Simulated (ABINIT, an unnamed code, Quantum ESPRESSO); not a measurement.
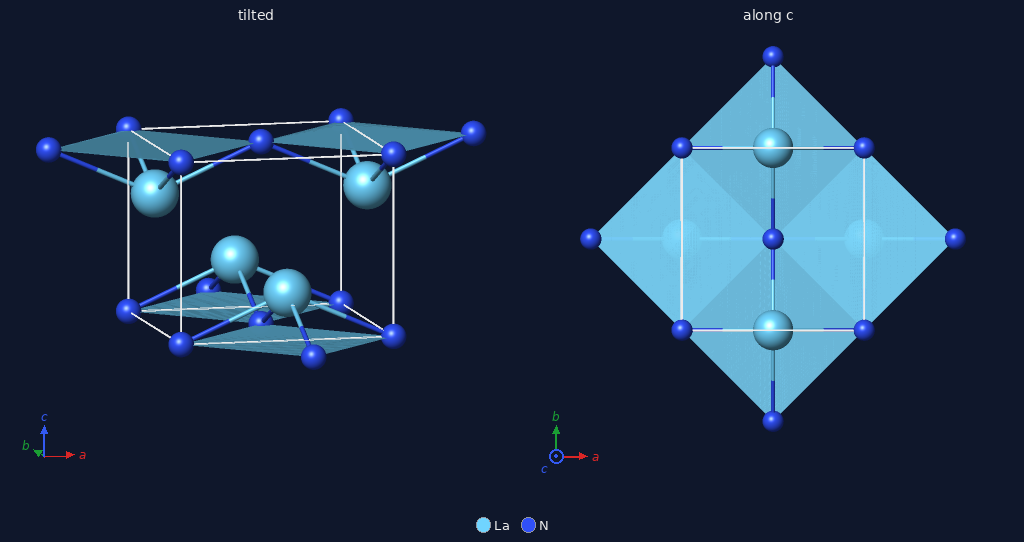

LaN, space group P4/nmm (No. 129), a = 4.458 Å, b = 4.458 Å, c = 3.756 Å, α = 90.00°, β = 90.00°, γ = 90.00°. Structure drawing (polyhedral), viewed slightly off an axis and along the c axis. The conventional unit cell is drawn as a box. Some neighbours outside the box are added. The cell is a structure listed in the Materials Project. It needn't be the stable form of this composition.

One fixed geometry in three programs or potential sets. Alike in all runs: functional PBE; k mesh 6 × 6 × 7 on the run's cell of 4 atoms; occupations fermi-dirac, width 0.05 eV; no spin polarisation; no spin-orbit coupling.

```tsv
program	gap (eV)	pressure (GPa)
Quantum ESPRESSO (SSSP 1.3 efficiency)	1.68	0.3
unnamed code (unnamed-code PAW soft_1)	1.69	0.0
ABINIT (JTH PAW PBE v2.0)	?	?
```

Question: Estimate the row of ABINIT (JTH PAW PBE v2.0).

Answer: A gap of 1.68 eV and a pressure of 0.8 GPa. The other rows span 1.68 to 1.69 eV and 0.0 to 0.3 GPa.

Question: Is this cell larger or smaller than the equilibrium cell of this functional?

Answer: The pressures reach from 0.0 to 0.8 GPa, across zero or close to it, so the programs don't settle the sign.

Gaps are the least found on the k-mesh; a mesh with odd divisions misses some points on the zone boundary, so where the band edges lie there the true gap is smaller. Plane-wave pressures hold the error of each finite cutoff.

Wall times with 4 atoms in the input: PBE single point in the unnamed code, 2.9 s on one thread of Intel Xeon at 2.3 GHz. Time covers all that its run computed. The hosts were shared, and the unnamed code was a development build. Quantum ESPRESSO was version 7.5.
